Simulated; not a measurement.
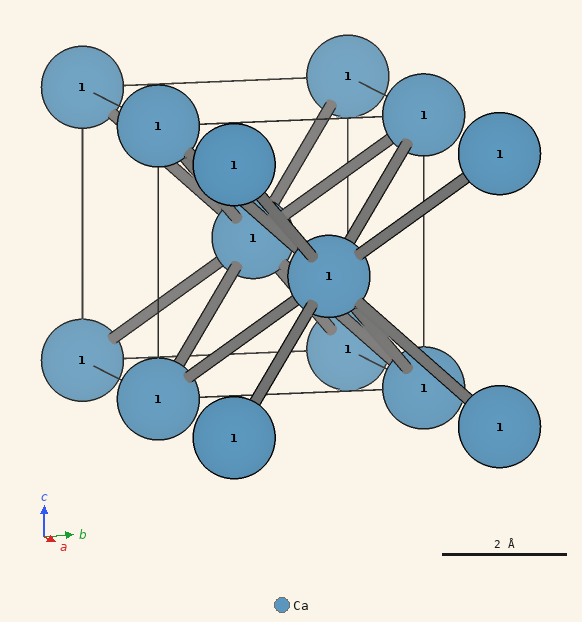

Figure 1. The structure (ball-and-stick view of the cell 2 times as large as that of the calculation, set on its symmetry axes, repeated 2 × 1 × 1, seen slightly off an axis; atoms are numbered from 1 in the order of the input). An atom can appear more than once, as a periodic image. Near neighbours in the periodic cell (some may lie outside the picture): Ca has 8 Ca at 3.88 Å.

# Single-point calculation of Ca

The run: single-point calculation of Ca (Im-3m, 1 atom in the cell). Method and program: DFT, RPBE, plane waves, PAW, no spin polarisation.

The structure derives from an entry of the Crystallography Open Database. Figures and captions count atoms from 1; the log counts them from 0 in places.

### Input
```yaml
crystal:
  lattice:
    - [-2.24, 2.24, 2.24]
    - [2.24, -2.24, 2.24]
    - [2.24, 2.24, -2.24]
  atoms:
    - { symbol: Ca, position: [0.0, 0.0, 0.0] }
kpoints:
  mp_grid: { grid: [10, 10, 10] }
  band_path:
    path:
      - [0.0, 0.0, 0.0]
      - [0.5, -0.5, 0.5]
      - [0.0, 0.0, 0.5]
      - [0.0, 0.0, 0.0]
      - [0.25, 0.25, 0.25]
      - [0.5, -0.5, 0.5]
      - [0.25, 0.25, 0.25]
      - [0.0, 0.0, 0.5]
    npoints: 5
scf:
  occupations: { method: fermi_dirac, width: 0.05 }
  initial_density: { chi_scale: 0.3 }
hamiltonian:
  xc: rpbe
  pseudopotentials: { kind: paw }
output:
  forces: true
  stress: true
  eigenvalues: true
  efg: { contact_densities: true }
  write_density: true
  write_potential: true
  elf: true
  volumetric_format: npy
basis:
  ecutwfc: "300 eV"
```

Run as:
```bash
dft run input.yaml --threads 1 --pin off --max-ram 2048MiB --backend cpu --events-out ev --progress --plain --runs-dir out
```

### What the program printed
```
Warning: basis.ecutwfc = 300 eV is below the records' recommended 420 eV, and the density's cutoff is lower with it unless basis.ecutrho_ratio is high enough to keep the records' density cutoff: compare with a run at a higher cutoff
Engine: dft, aarch64-unknown-linux-gnu
Pseudopotentials: kind: paw
Pseudopotential: Ca, paw, valence charge 10, recommended cutoff 420 eV (normal), Ca.paw
Functional definition: RPBE
  parameter kappa = 0.804
  parameter beta = 0.06672455060314922
  exchange = rpbe_x(kappa = kappa, mu = beta*pi^2/3)
  correlation = pbe_c(beta = beta)
Crystal: 1 atoms, lattice volume = 44.958 Å³
Basis set: ecut = 300 eV, 555 PW (Γ), exchange–correlation on 48×48×48 points (8 copies of the dense FFT grid, shifted against one another)
Bands: 9, of which v1, the nominal top of the filled ones, is band 5 counted from 1 (4 counted from 0)
Symmetry: 48 space group operations
Space group: Im-3m (ITA 229), of the structure as read, at distance tolerance 3.6e-5 Å
k-points: 47 of 1000
Non-local potential: Ca, projectors of the file, l = 0: 3, l = 1: 2, l = 2: 2
PAW form: soft (Blöchl's): semilocal exchange-correlation on the pseudo side does not see the compensation charge
PAW frozen core: Ca, regenerated for the run's functional, and the local potential with it (the file was generated under x = pbe(κ = 0.804, μ = 0.2195149727645171), c = pbe(β = 0.06672455060314922))
PAW one-centre angular grid: Ca, 110 points (default); XC on 64 Gauss nodes
Initial density: superposition of atomic densities (chi_scale 0.3, normalization cell)
Initial wavefunctions: pseudopotential atomic-orbital guess
Functional: x = rpbe, c = pbe(β = 0.06672455060314922)
SCF iter   1: F=—  HF=-1821.177992 eV  |F-HF|=—  |Δ(HF+E_count)|=         —  Δρ=8.25e-3  dr2=1.92e-2  ethr=3.10e-3  ⟨swp⟩=5.7  Hψ=3332  notcnv=0
preconditioner: auto → Kerker (q_TF=auto, 2.124 Å⁻¹)  [metal: Δε(μ)=0.020 eV  Ē_g=3.401 eV  σ=0.050 eV  W_gap=0.10  n_scr=12 (ndim 8)  ℏωp=7.8 eV  f_vac=0.000  D(μ)=1.63/eV (n_scr^D=12)]
SCF iter   2: F=—  HF=-1821.185957 eV  |F-HF|=—  |Δ(HF+E_count)|=   7.97e-3  Δρ=5.14e-3  dr2=7.98e-3  ethr=1.92e-4  ⟨swp⟩=2.0  Hψ=968  notcnv=0
SCF iter   3: F=—  HF=-1821.193305 eV  |F-HF|=—  |Δ(HF+E_count)|=   7.35e-3  Δρ=8.79e-4  dr2=5.77e-4  ethr=7.98e-5  ⟨swp⟩=2.1  Hψ=672  notcnv=0
SCF iter   4: F=—  HF=-1821.193478 eV  |F-HF|=—  |Δ(HF+E_count)|=   1.72e-4  Δρ=2.25e-4  dr2=2.63e-5  ethr=5.77e-6  ⟨swp⟩=2.0  Hψ=473  notcnv=0
SCF iter   5: F=—  HF=-1821.193469 eV  |F-HF|=—  |Δ(HF+E_count)|=   8.88e-6  Δρ=2.53e-5  dr2=3.04e-7  ethr=2.63e-7  ⟨swp⟩=2.0  Hψ=499  notcnv=0
SCF iter   6: F=-1821.193469 eV  HF=-1821.193469 eV  |F-HF|=1.66e-8  |Δ(HF+E_count)|=   2.91e-7  Δρ=5.44e-6  dr2=4.58e-9  ethr=1.00e-9  ⟨swp⟩=8.2  Hψ=2835  notcnv=0
SCF 1 converged in 6 iterations: F = -1821.193469 eV  dr2 = 4.58e-9
  greatest PAW one-centre occupation: 0.995 electrons in one spin orbital (limit 2), on the Ca atom at site 0 (counted from 0), in its partial waves of l = 0
```

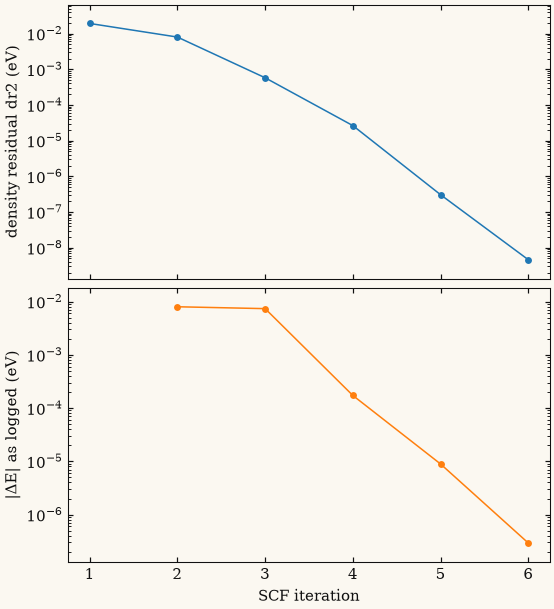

Figure 2. Convergence of the self-consistent field: density residual dr2 and size of the energy change against the SCF iteration. The residual falls at every step.

```
NSCF: frozen V_eff on 36 k-points
SCF converged after 6 iterations
Free energy (F): -1821.193469 eV
Harris-Foulkes:  -1821.193469 eV  (|F-HF|=1.66e-8)
Internal energy: -1821.180806 eV  (E = F + TS)
E sigma→0 (E₀):  -1821.187137 eV
Entropy (-TS):   -0.012663 eV (-12.663 meV/atom)
Fermi energy:    4.675398 eV
--- Per-component energies (eV) ---
  E_band       = -180.376535
  E_kinetic    = 275.197633
  E_local      = -866.400754  (includes V_loc(G=0)·N_el)
  E_nonlocal   = 62.344377
  E_hartree    = 290.804559
  E_xc         = -136.342603
  E_vxc        = -169.308423  (∫ρ·V_xc dr)
  E_paw        = -861.870353  (= ΣΔE_a)
  E_vpaw       = -63.818204  (= ΣTr[D̂ρ^β])
  E_aug_tail   = -0.000018  (compensation charges beyond the density's cutoff)
  E_ewald      = -584.862405
  E_core_change = -0.051242  (= ΣΔE_core)
  E_smearing   = -0.012663  (= −TS)
  E_closure    = -0.000000  (closes the sum)
  Σ components = -1821.193469   (vs F -1821.193469, Δ=0.00e0)
--- Forces (eV/Å), atoms counted from 1 ---
  atom   1  Ca    -0.00000000     0.00000000    -0.00000000
  max |Σ_I F_I| component: 2.05e-32 eV/Å
--- Stress (GPa, compression-positive) ---
       -0.171661      -0.000000      -0.000000
        0.000000      -0.171661      -0.000000
       -0.000000       0.000000      -0.171661
  P = ⅓ Tr σ = -0.1717 GPa (-1.717 kbar)
--- PAW observables at the nuclei: V_zz in 10²¹ V/m², potentials from the cell's mean, atoms counted from 1 ---
  atom   1  Ca V_zz =    +0.000000   η = 0.0000   by run symmetry: forbidden
            electrostatic potential = -2208.849146 V   contact ρ = 41291.157788 e/Å³
--- Band table (eV; the first three rows and the last of 47) ---
  k-point 0: bands = ["-37.7064", "-18.5611", "-18.5611", "-18.5611", "0.7260", "6.9223", "6.9223", "6.9223", "7.8940"]
  k-point 1: bands = ["-37.7052", "-18.5712", "-18.5643", "-18.5609", "0.8967", "6.8206", "6.8497", "7.0488", "7.7880"]
  k-point 2: bands = ["-37.7025", "-18.5981", "-18.5733", "-18.5605", "1.3926", "6.4968", "6.5721", "7.4146", "7.7057"]
  k-point 46: bands = ["-37.6870", "-18.6385", "-18.6385", "-18.6385", "4.8013", "4.8013", "8.3534", "8.3534", "8.3534"]
```

### File rho_z.tsv
```
# z_ang	rho[e/angstrom^3]
# format = dft-planar-average/11
# lattice	-2.240000000	2.240000000	2.240000000
# lattice	2.240000000	-2.240000000	2.240000000
# lattice	2.240000000	2.240000000	-2.240000000
# sites	1
# site	20	0.000000000	0.000000000	0.000000000
0.000000	5.973464e-1
0.161658	5.712542e-1
0.323316	4.975655e-1
0.484974	3.917759e-1
0.646632	2.790868e-1
0.808290	1.840772e-1
0.969948	1.190358e-1
1.131607	8.195507e-2
1.293265	6.362354e-2
1.454923	5.529164e-2
1.616581	5.166860e-2
1.778239	5.023397e-2
1.939897	4.986909e-2
2.101555	5.023397e-2
2.263213	5.166860e-2
2.424871	5.529164e-2
2.586529	6.362354e-2
2.748187	8.195507e-2
2.909845	1.190358e-1
3.071503	1.840772e-1
3.233162	2.790868e-1
3.394820	3.917759e-1
3.556478	4.975655e-1
3.718136	5.712542e-1
```

### File v_z.tsv
```
# z_ang	v_es[eV]	v_tot[eV]
# format = dft-planar-average/11
# xc	rpbe
# density_cutoff_ev	1200
# datasets	Ca=:simpson_from_first_knot:soft:shift=291971
# lattice	-2.240000000	2.240000000	2.240000000
# lattice	2.240000000	-2.240000000	2.240000000
# lattice	2.240000000	2.240000000	-2.240000000
# sites	1
# site	20	0.000000000	0.000000000	0.000000000
0.000000	-4.297397e0	-1.365091e1
0.161658	-3.982573e0	-1.324619e1
0.323316	-3.081809e0	-1.207867e1
0.484974	-1.724244e0	-1.030876e1
0.646632	-1.167811e-1	-8.195613e0
0.808290	1.497345e0	-6.027299e0
0.969948	2.915920e0	-4.078996e0
1.131607	4.035193e0	-2.545472e0
1.293265	4.845751e0	-1.468018e0
1.454923	5.422669e0	-7.632089e-1
1.616581	5.824231e0	-3.736915e-1
1.778239	6.061045e0	-2.370025e-1
1.939897	6.140174e0	-2.164425e-1
2.101555	6.061045e0	-2.370025e-1
2.263213	5.824231e0	-3.736915e-1
2.424871	5.422669e0	-7.632089e-1
2.586529	4.845751e0	-1.468018e0
2.748187	4.035193e0	-2.545472e0
2.909845	2.915920e0	-4.078996e0
3.071503	1.497345e0	-6.027299e0
3.233162	-1.167811e-1	-8.195613e0
3.394820	-1.724244e0	-1.030876e1
3.556478	-3.081809e0	-1.207867e1
3.718136	-3.982573e0	-1.324619e1
```

### Summary

| quantity | value |
| --- | --- |
| outcome | converged |
| space group (tolerance 0.01 Å) | Im-3m (229) |
| electrons treated | 10 |
| free energy | −1821.1935 eV |
| Fermi energy | 4.675 eV |
| pressure | −0.17 GPa |
| largest force (length of the vector) | under 0.001 eV/Å |
| hardware | 1 thread of Arm Neoverse V1, 112 GiB of memory available, shared host |
| wall time | 2 s |
| peak memory | 0.26 GiB |

### Remarks

Settings noted for this run: hamiltonian.xc = "rpbe", basis.ecutwfc = "300 eV", scf.initial_density.chi_scale = 0.3. These settings are looser than, or depart from, a standard set-up, so the numbers are not reference values for this system. Warnings of the run: the cutoff is below the recommended one.
